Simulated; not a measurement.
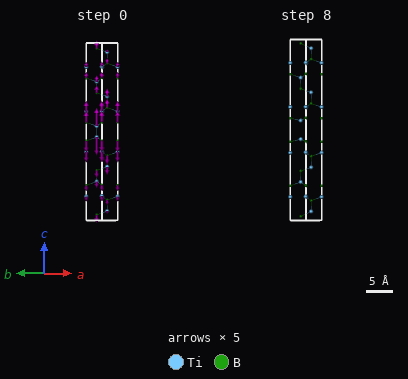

The structure of an interface cell of composition TiB before (left) and after (right) a relaxation, at one scale. The purple arrows give the displacements (the part carried along by the change of the cell is left out), magnified 5 times.

Style: ball-and-stick. Shown: the cell of the calculation, from a free direction.

Case: symmetric tilt boundary Sigma 3 (1 1 1), mirror between the next planes, shift [0, 0].

Level of theory: DFT PBE, scalar-relativistic, plane waves, PAW. Settings: plane-wave cutoff 420 eV; k-point mesh 12 × 12 × 1; occupations gaussian; smearing width 0.1 eV; no spin polarisation; cell relaxed at fixed a, b, alpha, beta, gamma; force threshold 0.02 eV/Å; at most 60 steps.

Describe what moved and what it gained.

The energy falls by 3.168 eV per cell of the calculation in 7 accepted moves (8 points after the start). The largest force component goes from 3.7 to 0.017 eV/Å. Pressure: −0.17 GPa at the start and 0.18 GPa at the end. At 1 point the geometry stayed and the basis and grid were re-selected for the new cell (energy shift of 3.7 meV per cell of the calculation at most each time). The largest moves relative to the cell, 0.71 Å, are those of Ti atoms. By element the largest moves are Ti 0.71 Å, B 0.45 Å. The drawn cell changes as follows: a = b unchanged at 3.507 Å, c 34.361 → 35.036 Å (+2.0 %); the volume changes by +2.0 %. Among the contacts that change: Ti–Ti 2.142 → 3.607 Å, B–B 2.153 → 1.556 Å, B–Ti 2.148 → 2.232 Å, B–Ti 2.148 → 2.079 Å. New near contacts form: B–B (2.15 → 1.56 Å). Near contacts open: Ti–Ti (2.14 → 3.61 Å). Among the angles between lasting bonds that change: Ti–B–Ti 109.5° → 103.1°, B–Ti–B 109.5° → 103.5°, Ti–B–Ti 109.5° → 103.5°. Cost: 14 min on 2 threads of Arm Neoverse V1, with other jobs on the host, peak memory 1.2 GiB.
